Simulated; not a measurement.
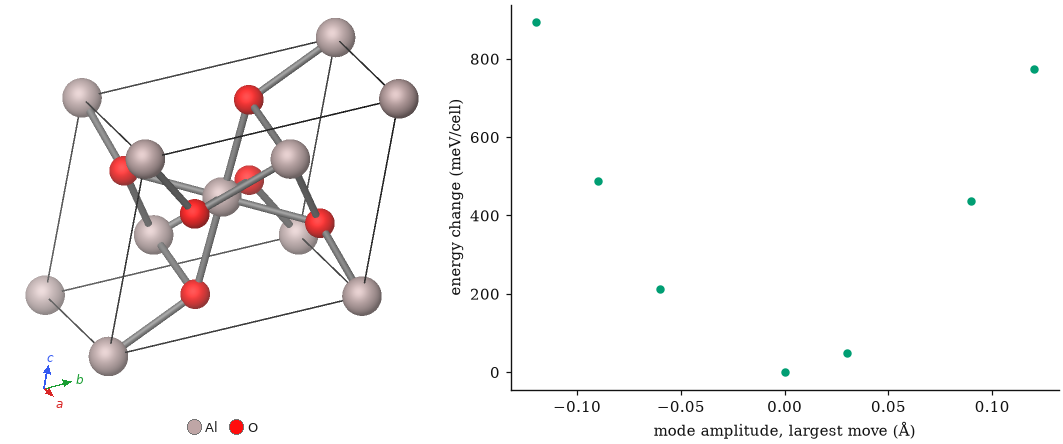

Computed with an electronic-structure code: a normal mode of the cell frozen into a crystal at growing amplitude, by plane-wave density functional theory with PAW datasets, free energies less that of the undisturbed cell; scalar-relativistic. Level: r2SCAN, no spin polarisation.

- wave cutoff: 500 eV
- k mesh: 6×6×6
- occupations: Gaussian
- smearing width: 0.05 eV
- k shift: (0, 0, 0) (mesh steps)
- start: relaxed

The given structure:
```yaml
crystal:
  lattice:
    - [2.40092, 1.38617, 4.46845]
    - [-2.40092, 1.38617, 4.46845]
    - [0.00000, -2.77235, 4.46845]
  atoms:
    - { symbol: Al, position: [0.00000, 0.00000, 0.00000] }
    - { symbol: Al, position: [0.50000, 0.50000, 0.50000] }
    - { symbol: Al, position: [0.69325, 0.69325, 0.69325] }
    - { symbol: Al, position: [0.30675, 0.30675, 0.30675] }
    - { symbol: O, position: [0.39628, 0.10766, 0.72059] }
    - { symbol: O, position: [0.89234, 0.27941, 0.60372] }
    - { symbol: O, position: [0.27941, 0.60372, 0.89234] }
    - { symbol: O, position: [0.72059, 0.39628, 0.10766] }
    - { symbol: O, position: [0.10766, 0.72059, 0.39628] }
    - { symbol: O, position: [0.60372, 0.89234, 0.27941] }
```

Displacement pattern for amplitude 1 (x, y, z for each atom, in the order of the cell):
| atom | x | y | z |
| --- | --- | --- | --- |
| Al1 | 0.00 | 0.00 | 0.00 |
| Al2 | 0.00 | 0.00 | 0.00 |
| Al3 | −0.29 | −0.26 | 0.00 |
| Al4 | 0.29 | 0.26 | 0.00 |
| O5 | 0.66 | −0.15 | −0.16 |
| O6 | −0.33 | −0.80 | −0.50 |
| O7 | 0.33 | −0.04 | 0.33 |
| O8 | −0.33 | 0.04 | −0.33 |
| O9 | 0.33 | 0.80 | 0.50 |
| O10 | −0.66 | 0.15 | 0.16 |

Energy change against mode amplitude for Al₂O₃, space group R-3 (No. 148). The cell is drawn beside the plot.

The energy rises on both sides of the starting structure, which is therefore the lowest of these points. The energy change is 893.9 meV/cell at mode amplitude −0.12 Å and 773.3 meV/cell at 0.12 Å; the lowest computed point is at mode amplitude 0.00 Å (0.0 meV/cell). The harmonic force constant k (E = k x²/2 near the start) is 113 eV/Å². The phonon wavenumber is 700 cm⁻¹.

Cost: 7 of the runs behind this (r2SCAN single point; inputs of 10 atoms) needed 9.8 to 21 s of wall time each (median 21 s), on 2 threads of Arm Neoverse V2. Launch command: `dft run input.yaml --threads 2 --pin off --max-ram 5120MiB --backend cpu --events-out ev --progress --plain --runs-dir out`. The hosts were shared, and the program was a development build.
